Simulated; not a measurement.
System: a (101) slab cut from Ti₂C (R-3m), ended by Ti planes, 9 atoms in the cell. Starting structure of the relaxation:

```cif
data_structure
_symmetry_space_group_name_H-M 'P 1'
_symmetry_Int_Tables_number 1
_cell_length_a 3.0835
_cell_length_b 5.1451
_cell_length_c 23.5900
_cell_angle_alpha 90.000
_cell_angle_beta 90.000
_cell_angle_gamma 107.437
_cell_volume 357.06
loop_
_atom_site_label
_atom_site_type_symbol
_atom_site_fract_x
_atom_site_fract_y
_atom_site_fract_z
_atom_site_occupancy
Ti1 Ti 0.19346 0.38692 0.36032 1
C1 C 0.82399 0.64798 0.38868 1
Ti2 Ti 0.45451 0.90903 0.41703 1
Ti3 Ti 0.74279 0.48557 0.47165 1
C2 C 0.37331 0.74663 0.50000 1
Ti4 Ti 0.00384 0.00768 0.52835 1
Ti5 Ti 0.29211 0.58422 0.58297 1
C3 C 0.92264 0.84528 0.61132 1
Ti6 Ti 0.55316 0.10633 0.63968 1
```

Level of theory: DFT PBE, scalar-relativistic, plane waves, PAW, no spin polarisation, 10×6×1 k mesh, 420 eV cutoff, Gaussian smearing of 0.1 eV.

What does the potential across the slab give for the work function?

The work function is 3.21 eV on the top face and 3.24 eV on the bottom face. The two vacuum levels nearly agree, so the slab has next to no dipole along its normal. The outermost atoms are 6.4 Å apart, which leaves 17.2 Å of vacuum in a cell 23.6 Å high.

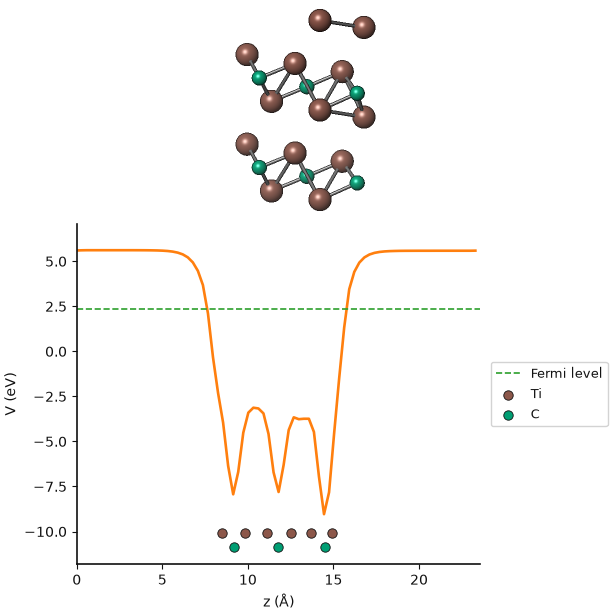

Plane-averaged electrostatic potential energy of an electron across the slab; circles at the bottom mark the heights of the atoms (positions after relaxation). The structure is drawn too.

A run of the PBE relaxation behind this (9 atoms in its input) needed 5.6 min (wall time) on one thread of Intel Xeon Platinum 8259CL (Skylake/Cascade Lake), with a peak memory of 0.81 GiB. Command: `dft run input.yaml --threads 1 --pin off --max-ram 2560MiB --backend cpu --events-out ev --progress --plain --runs-dir out`. The host was shared, and the program was a development build.
